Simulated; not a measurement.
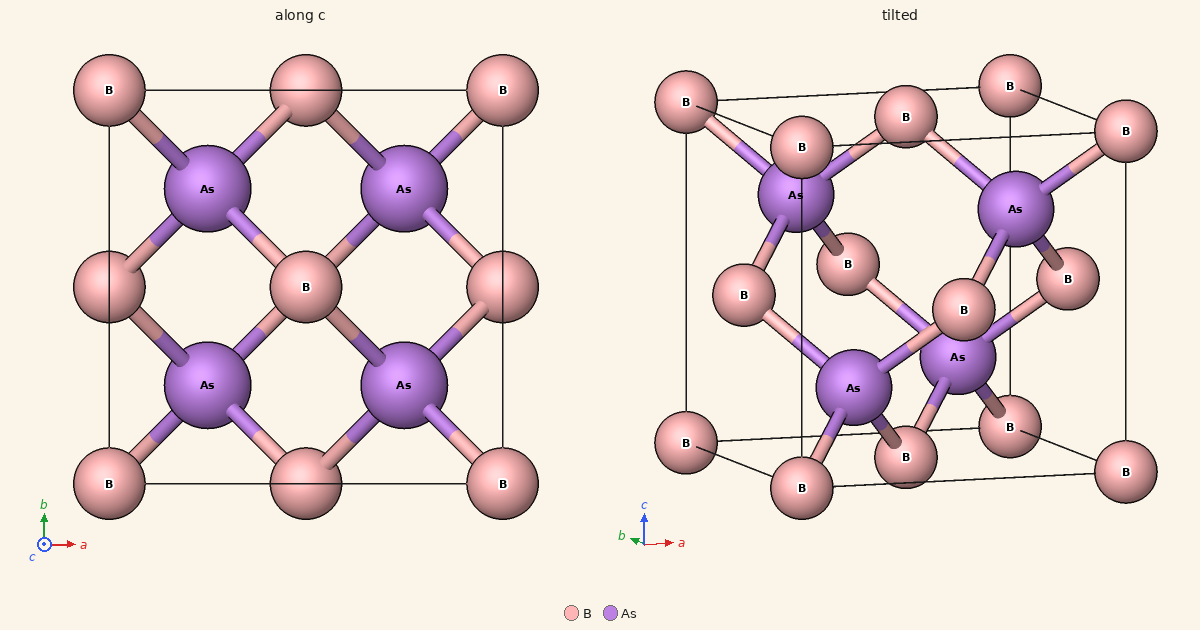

Figure: ball-and-stick view along the c axis and slightly off an axis. Atoms at the boundary of the conventional unit cell (the box) are drawn once for each face, edge or corner they touch.

BAs, space group F-43m (No. 216), a = 4.74 Å, b = 4.74 Å, c = 4.74 Å, α = 90.00°, β = 90.00°, γ = 90.00°.

Computed with an electronic-structure code, DFT PBEsol, scalar-relativistic, plane waves, PAW. Settings: E_cut = 420 eV, k-points about 0.19 Å⁻¹ apart, Gaussian smearing of 0.05 eV, no spin polarisation.

Is it conducting or gapped at this level?

A semiconductor at this level, with a gap of 1.06 eV on the k-mesh (the true edges may lie between mesh points, so the gap can be somewhat smaller).

Give the pressure and its sign.

The computed pressure is 3.0 GPa (compressed: it would expand).

Origin of the cell: a structure based on an entry of the Crystallography Open Database. The cell was then strained or its atoms displaced on purpose. It went into a calculation with the program.

Timing: a run of the PBEsol single point behind this (2 atoms in its input) took 1.4 s on 4 threads (processor not recorded). The program was a development build.
